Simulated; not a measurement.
# CuSn$_{16}$O$_{16}$ (cell charge +1, with a compensating background) (cell with a defect): what the fields show

Input file:

```
crystal:
  lattice:
    - [7.7365256449, 0.0, 5.0662400534]
    - [-7.7365256449, 0.0, 5.0662400534]
    - [0.0, -7.7365256449, -5.0662400534]
  atoms:
    - { symbol: Sn, position: [0.9949554207, 0.486888477, 0.2515263996] }
    - { symbol: Sn, position: [0.2353620774, 0.7434290211, 0.7484736004] }
    - { symbol: Sn, position: [0.1888128924, 0.1888128924, 0.2268723023] }
    - { symbol: Sn, position: [0.7762974733, 0.7762974733, 0.2744493803] }
    - { symbol: Sn, position: [0.9619405901, 0.9619405901, 0.7731276977] }
    - { symbol: Sn, position: [0.5018480931, 0.5018480931, 0.7255506197] }
    - { symbol: Sn, position: [0.486888477, 0.9949554207, 0.2515263996] }
    - { symbol: Sn, position: [0.7434290211, 0.2353620774, 0.7484736004] }
    - { symbol: Sn, position: [0.5050445793, 0.7565709789, 0.4919330563] }
    - { symbol: Sn, position: [0.7237025267, -0.0018480931, 1.0] }
    - { symbol: Sn, position: [0.7565709789, 0.5050445793, 0.4919330563] }
    - { symbol: Sn, position: [0.2646379226, 0.013111523, 0.5080669437] }
    - { symbol: Sn, position: [0.5380594099, 0.3111871076, 1.0] }
    - { symbol: Sn, position: [-0.0018480931, 0.7237025267, 1.0] }
    - { symbol: Sn, position: [0.013111523, 0.2646379226, 0.5080669437] }
    - { symbol: Sn, position: [0.3111871076, 0.5380594099, 1.0] }
    - { symbol: O, position: [-0.0249915245, 0.2316275614, 0.2424594368] }
    - { symbol: O, position: [0.2683724386, 0.5108318753, 0.7433809141] }
    - { symbol: O, position: [0.2316275614, 0.9750084755, 0.2424594368] }
    - { symbol: O, position: [0.7674509612, 0.5249915245, 0.2566190859] }
    - { symbol: O, position: [-0.0108318753, 0.7325490388, 0.7575405632] }
    - { symbol: O, position: [0.5108318753, 0.2683724386, 0.7433809141] }
    - { symbol: O, position: [0.5249915245, 0.7674509612, 0.2566190859] }
    - { symbol: O, position: [0.7325490388, -0.0108318753, 0.7575405632] }
    - { symbol: O, position: [0.2429960282, 0.2429960282, 0.484178381] }
    - { symbol: O, position: [0.5644071172, 0.5644071172, 1.0] }
    - { symbol: O, position: [0.5, 0.0, 0.5] }
    - { symbol: O, position: [0.0, 0.5, 0.5] }
    - { symbol: O, position: [0.2570039718, 0.7411823528, 1.0] }
    - { symbol: O, position: [0.7411823528, 0.2570039718, 1.0] }
    - { symbol: O, position: [0.7588176472, 0.7588176472, 0.515821619] }
    - { symbol: O, position: [-0.0644071172, -0.0644071172, 1.0] }
    - { symbol: Cu, position: [0.25, 0.25, 0.0], spin: 2.0 }
  host:
    lattice:
      - [3.8682628224, 0.0, 0.0]
      - [0.0, 3.8682628224, 0.0]
      - [0.0, 0.0, 5.0662400534]
    atoms:
      - { symbol: Sn, position: [0.0, 0.5, 0.2287756892] }
      - { symbol: Sn, position: [0.5, 0.0, 0.7712243108] }
      - { symbol: O, position: [0.5, 0.5, 0.0] }
      - { symbol: O, position: [0.0, 0.0, 0.0] }
total_charge: 1
basis:
  ecutwfc: 420
  xc_grid: 2
kpoints:
  mp_grid: { grid: [3, 3, 3], shift: [0.0, 0.0, 0.0] }
hamiltonian:
  xc: pbe
scf:
  occupations: { method: gaussian, width: 0.02 }
output:
  forces: true
  stress: false
  eigenvalues: true
  populations: true
  charged_corrections:
    defect_position: [0.25, 0.25, 0.0]
    epsilon: [[22.126, 0.0, 0.0], [0.0, 22.126, 0.0], [0.0, 0.0, 11.7743]]
  write_density: true
  write_potential: true
  elf: true
  volumetric_format: npy
magnetization:
  spin_polarized: true
relax:
  adjacent_minimum: "off"
  f_tol: 0.025
  max_steps: 45
```

Launched as:

```sh
dft run input.yaml --threads 4 --pin off --max-ram 10240MiB --backend cpu --events-out ev --progress --plain --runs-dir out
```

The program warned that a starting moment wasn't kept; spin-polarised, but the moments vanished.

Method: DFT PBE, scalar-relativistic, plane waves, PAW.

Core electrons are frozen (PAW), and the valence fields are smoothed inside the atomic spheres.

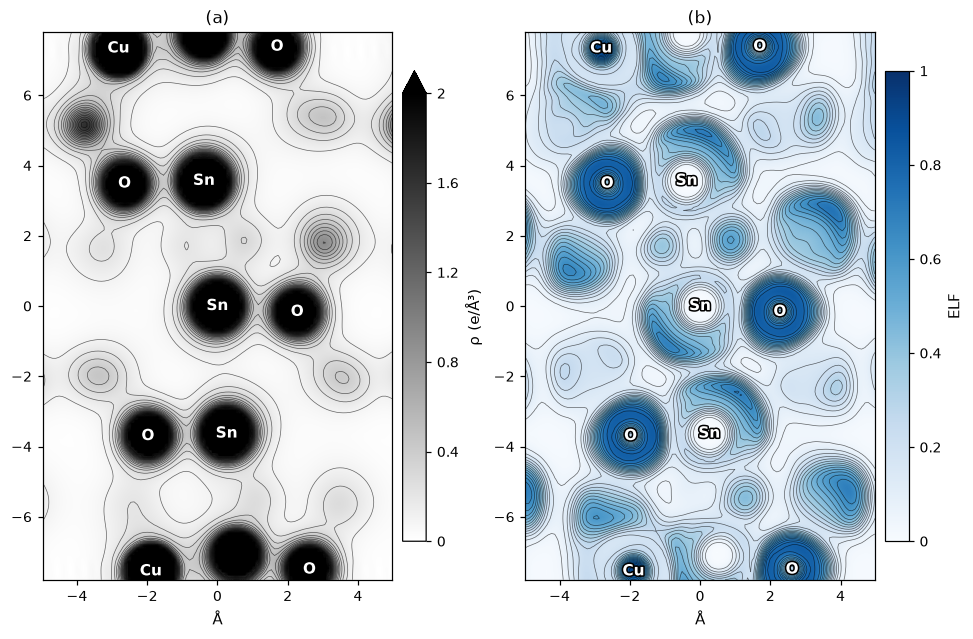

Figure 1. (a) valence pseudo-density; (b) electron localisation function on the (011) plane of the calculation cell.

### Describe what can be read from this map.

The plane passes through Sn, O and Cu nuclei.
Atoms just off the plane (Sn, 0.3 Å away) can leave unmarked features too.
Sn–O (2.25 Å): ρ is about 0.45 e/Å³ halfway; the ELF peaks at about 0.85 in the valence shell of O, 0.6 Å from its nucleus, and is about 0.20 at the midpoint (no shared electron pair shows on this line).
The density dies away to nearly zero in the voids.
The features right at Cu lie inside the PAW spheres, where the map follows smoothed inner orbitals and isn't to be read closely.

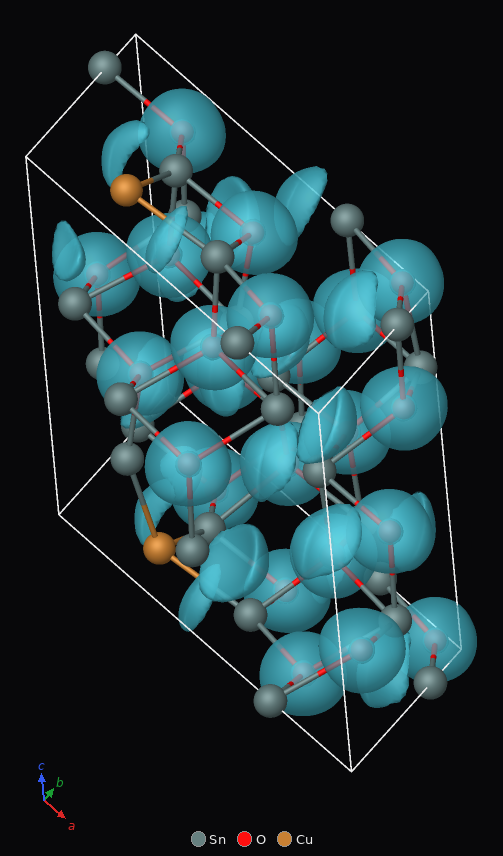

Figure 2. Isosurface of the electron localisation function at 0.6 (cyan), seen slightly off an axis. Only the valence region is drawn (cores and ρ < 0.01 e/Å³ removed). Sticks mark near contacts.

### Where are the electrons localised?

At this value the surface marks out 16 lobes on Sn, pointing away from the bonds (lone pairs) and 16 regions wrapped around O (the valence shell of each), counted in one cell of 33 atoms. Any copies at cell faces, edges or corners count once. Along the contacts the grid gives the following. Sn–O (2.13 Å): the ELF peaks at about 0.80 in the valence shell of O, 0.6 Å from its nucleus, and is about 0.25 at the midpoint; no shared electron pair shows on this line. Cu–Sn (2.49 Å): the ELF is about 0.45 at the midpoint.

### Does the calculation make it a metal, or give it a gap?

It is gapped, with a Kohn–Sham gap of 0.91 eV on the k-point mesh, an upper bound to the gap of this method.

Run time: the PBE relaxation behind this (33 atoms in its input) took 84 s of wall time on 4 threads of Intel Xeon 6975P-C (Granite Rapids), with a peak memory of 3.1 GiB. The machine was shared, so the time is rough. The program was a development build.
